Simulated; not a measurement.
## From Ti to Hf

System: Ti (Im-3m, 1 atom in the cell).
Method of run A: DFT PBE, scalar-relativistic, plane waves, PAW, no spin polarisation.
System of run B: Hf (Im-3m, 1 atom in the cell).

On run A: The structure derives from an entry of the Crystallography Open Database. On run B: The structure was made by swapping elements on the sites of another compound; it need not be a known phase. It belongs to a series of runs on one base structure; here: Ti -> Hf on all its sites. Text and figures count atoms from 1; the logs count them from 0 in places.

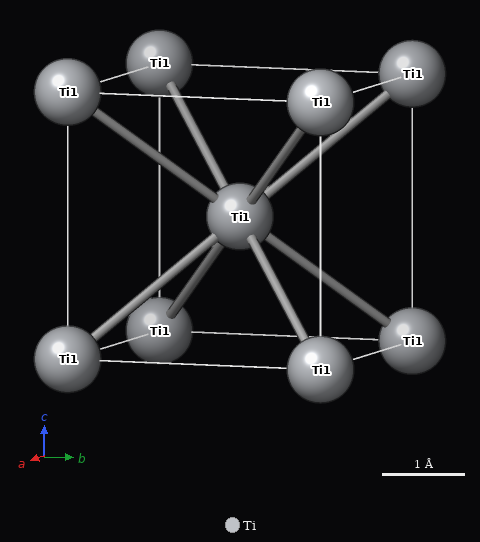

Fig. 1: The structure as given in the input (ball-and-stick view of the cell 2 times as large as that of the calculation, set on its symmetry axes, seen slightly off an axis; atoms are numbered from 1 in the order of the input).

## The input, run A
```yaml
crystal:
  lattice:
    - [-1.641, 1.641, 1.641]
    - [1.641, -1.641, 1.641]
    - [1.641, 1.641, -1.641]
  atoms:
    - { symbol: Ti, position: [0.0, 0.0, 0.0] }
basis:
  ecutwfc: 420
kpoints:
  mp_grid: { grid: [8, 8, 8] }
hamiltonian:
  xc: pbe
scf:
  occupations: { method: gaussian, width: 0.1 }
output:
  forces: true
  stress: true
  eigenvalues: true
```

Command:
```bash
dft run input.yaml --threads 1 --pin off --max-ram 2560MiB --backend cpu --events-out ev --progress --plain --runs-dir out
```

Hardware: 1 thread of Arm Neoverse V2, 24 GiB of memory available, shared host.

## Output, shortened to warnings, some set-up lines, iterations and results (run A)
```
Basis set: ecut = 420 eV, 369 PW (Γ), exchange–correlation on 40×40×40 points (8 copies of the dense FFT grid, shifted against one another)
Symmetry: 48 space group operations
k-points: 29 of 512
Initial density: superposition of atomic densities (neutral atoms: chi_scale 0, normalization atom), corrected by the library's trained network
[...]
SCF iter   1: F=—  HF=-2499.560413 eV  |F-HF|=—  |Δ(HF+E_count)|=         —  Δρ=2.65e-3  dr2=1.26e-3  ethr=1.77e-3  ⟨swp⟩=4.4  Hψ=1529  notcnv=0
SCF iter   2: F=—  HF=-2499.560005 eV  |F-HF|=—  |Δ(HF+E_count)|=   4.08e-4  Δρ=1.32e-3  dr2=1.51e-4  ethr=1.05e-5  ⟨swp⟩=1.9  Hψ=654  notcnv=0
SCF iter   3: F=—  HF=-2499.559975 eV  |F-HF|=—  |Δ(HF+E_count)|=   2.98e-5  Δρ=5.16e-4  dr2=1.70e-5  ethr=1.26e-6  ⟨swp⟩=2.2  Hψ=430  notcnv=0
SCF iter   4: F=—  HF=-2499.559990 eV  |F-HF|=—  |Δ(HF+E_count)|=   1.55e-5  Δρ=8.75e-5  dr2=6.24e-7  ethr=1.41e-7  ⟨swp⟩=2.0  Hψ=436  notcnv=0
SCF iter   5: F=-2499.559991 eV  HF=-2499.559991 eV  |F-HF|=6.15e-9  |Δ(HF+E_count)|=   5.14e-7  Δρ=8.73e-6  dr2=1.12e-8  ethr=5.20e-9  ⟨swp⟩=2.0  Hψ=346  notcnv=0
SCF iter   6: F=-2499.559991 eV  HF=-2499.559991 eV  |F-HF|=3.29e-10  |Δ(HF+E_count)|=  5.32e-10  Δρ=1.55e-6  dr2=4.49e-10  ethr=9.34e-11  ⟨swp⟩=2.2  Hψ=909  notcnv=0
SCF 1 converged in 6 iterations: F = -2499.559991 eV  dr2 = 4.49e-10
SCF converged after 6 iterations
Free energy (F): -2499.559991 eV
Harris-Foulkes:  -2499.559991 eV  (|F-HF|=3.29e-10)
Internal energy: -2499.548112 eV  (E = F + TS)
E sigma→0 (E₀):  -2499.554052 eV
Entropy (-TS):   -0.011879 eV (-11.879 meV/atom)
Fermi energy:    12.859979 eV
--- Per-component energies (eV) ---
  E_band       = -160.116253
  E_kinetic    = 272.206835
  E_local      = -823.149139  (includes V_loc(G=0)·N_el)
  E_nonlocal   = 8.402346
  E_hartree    = 337.597610
  E_xc         = -97.262236
  E_vxc        = -121.663324  (∫ρ·V_xc dr)
  E_paw        = -1047.720146  (= ΣΔE_a)
  E_vpaw       = -171.109080  (= ΣTr[D̂ρ^β])
  E_aug_tail   = 0.000122  (compensation charges beyond the density's cutoff)
  E_ewald      = -1149.623506
  E_smearing   = -0.011879  (= −TS)
  E_closure    = -0.000000  (closes the sum)
  Σ components = -2499.559991   (vs F -2499.559991, Δ=0.00e0)
--- Forces (eV/Å), atoms counted from 1 ---
  atom   1  Ti    -0.00000000     0.00000000     0.00000000
  max |Σ_I F_I| component: 2.93e-32 eV/Å
--- Stress (GPa, compression-positive) ---
       -2.687842      -0.000000       0.000000
       -0.000000      -2.687842      -0.000000
       -0.000000      -0.000000      -2.687842
  P = ⅓ Tr σ = -2.6878 GPa (-26.878 kbar)
```

For run B the input was changed thus:
```diff
-    - [-1.641, 1.641, 1.641]
-    - [1.641, -1.641, 1.641]
-    - [1.641, 1.641, -1.641]
+    - [-1.7325072278, 1.7325072278, 1.7325072278]
+    - [1.7325072278, -1.7325072278, 1.7325072278]
+    - [1.7325072278, 1.7325072278, -1.7325072278]
-    - { symbol: Ti, position: [0.0, 0.0, 0.0] }
+    - { symbol: Hf, position: [0.0, 0.0, 0.0] }
```

How does run B compare with run A?

The total energies belong to different systems, so their difference says nothing on which is more stable or more accurate. The pressure goes from −2.69 to 7.98 GPa. The volume per atom goes from 17.68 to 20.80 Å³. The number of SCF iterations is the same. The plane waves at Γ go from 369 to 381.

## Output, shortened to warnings, some set-up lines, iterations and results (run B)
```
Basis set: ecut = 420 eV, 381 PW (Γ), exchange–correlation on 48×48×48 points (8 copies of the dense FFT grid, shifted against one another)
Symmetry: 48 space group operations
k-points: 29 of 512
Initial density: superposition of atomic densities (neutral atoms: chi_scale 0, normalization atom), corrected by the library's trained network
[...]
SCF iter   1: F=—  HF=-15721.160150 eV  |F-HF|=—  |Δ(HF+E_count)|=         —  Δρ=2.53e-3  dr2=5.80e-4  ethr=1.77e-3  ⟨swp⟩=5.1  Hψ=2128  notcnv=0
SCF iter   2: F=—  HF=-15721.159678 eV  |F-HF|=—  |Δ(HF+E_count)|=   4.72e-4  Δρ=1.31e-3  dr2=1.49e-4  ethr=2.23e-6  ⟨swp⟩=2.5  Hψ=1097  notcnv=0
SCF iter   3: F=—  HF=-15721.159611 eV  |F-HF|=—  |Δ(HF+E_count)|=   6.69e-5  Δρ=3.77e-4  dr2=2.08e-5  ethr=5.74e-7  ⟨swp⟩=2.1  Hψ=802  notcnv=0
SCF iter   4: F=—  HF=-15721.159591 eV  |F-HF|=—  |Δ(HF+E_count)|=   1.94e-5  Δρ=1.20e-4  dr2=1.75e-6  ethr=8.01e-8  ⟨swp⟩=2.0  Hψ=864  notcnv=0
SCF iter   5: F=—  HF=-15721.159594 eV  |F-HF|=—  |Δ(HF+E_count)|=   2.65e-6  Δρ=4.55e-5  dr2=2.04e-7  ethr=6.73e-9  ⟨swp⟩=2.1  Hψ=887  notcnv=0
SCF iter   6: F=-15721.159594 eV  HF=-15721.159594 eV  |F-HF|=2.62e-8  |Δ(HF+E_count)|=   1.74e-7  Δρ=1.76e-5  dr2=4.70e-8  ethr=3.85e-10  ⟨swp⟩=6.0  Hψ=2148  notcnv=0
SCF 1 converged in 6 iterations: F = -15721.159594 eV  dr2 = 4.70e-8
SCF converged after 6 iterations
Free energy (F): -15721.159594 eV
Harris-Foulkes:  -15721.159594 eV  (|F-HF|=2.62e-8)
Internal energy: -15721.150050 eV  (E = F + TS)
E sigma→0 (E₀):  -15721.154822 eV
Entropy (-TS):   -0.009544 eV (-9.544 meV/atom)
Fermi energy:    21.160053 eV
--- Per-component energies (eV) ---
  E_band       = 82.964523
  E_kinetic    = 427.561895
  E_local      = -4873.035657  (includes V_loc(G=0)·N_el)
  E_nonlocal   = -1244.103801
  E_hartree    = 2309.818363
  E_xc         = -301.183592
  E_vxc        = -267.650071  (∫ρ·V_xc dr)
  E_paw        = -6928.413008  (= ΣΔE_a)
  E_vpaw       = 1420.571289  (= ΣTr[D̂ρ^β])
  E_aug_tail   = -0.000001  (compensation charges beyond the density's cutoff)
  E_ewald      = -5111.794248
  E_smearing   = -0.009544  (= −TS)
  E_closure    = 0.000000  (closes the sum)
  Σ components = -15721.159594   (vs F -15721.159594, Δ=0.00e0)
--- Forces (eV/Å), atoms counted from 1 ---
  atom   1  Hf     0.00000000     0.00000000    -0.00000000
  max |Σ_I F_I| component: 8.38e-31 eV/Å
--- Stress (GPa, compression-positive) ---
        7.983279      -0.000000       0.000000
        0.000000       7.983279       0.000000
        0.000000       0.000000       7.983279
  P = ⅓ Tr σ = 7.9833 GPa (79.833 kbar)
```

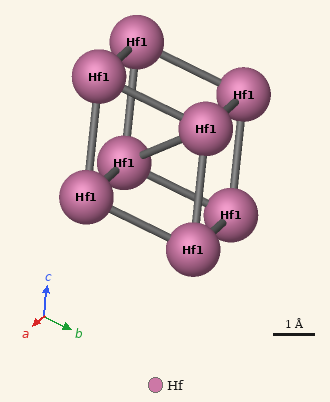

Fig. 2: The input structure of run B (ball-and-stick view of the cell of the calculation, seen slightly off an axis; atoms are numbered from 1 in the order of the input).

## The two runs side by side

```csv
quantity,run A,run B
outcome,converged,converged
free energy per atom (eV),−2499.5600,−15721.1596
"energy per atom, smearing taken to zero (eV)",−2499.5541,−15721.1548
gap on the mesh (eV),0.00,0.00
pressure (GPa),−2.69,7.98
volume per atom (Å³),17.68,20.80
largest force (eV/Å),0.000,0.000
SCF iterations,6,6
irreducible k-points,29,29
plane waves at Γ,369,381
```

For run B: Spin–orbit coupling is left out, which matters for Hf. The cell is under a pressure of 8.0 GPa at this level, so it is not at its volume of zero pressure.
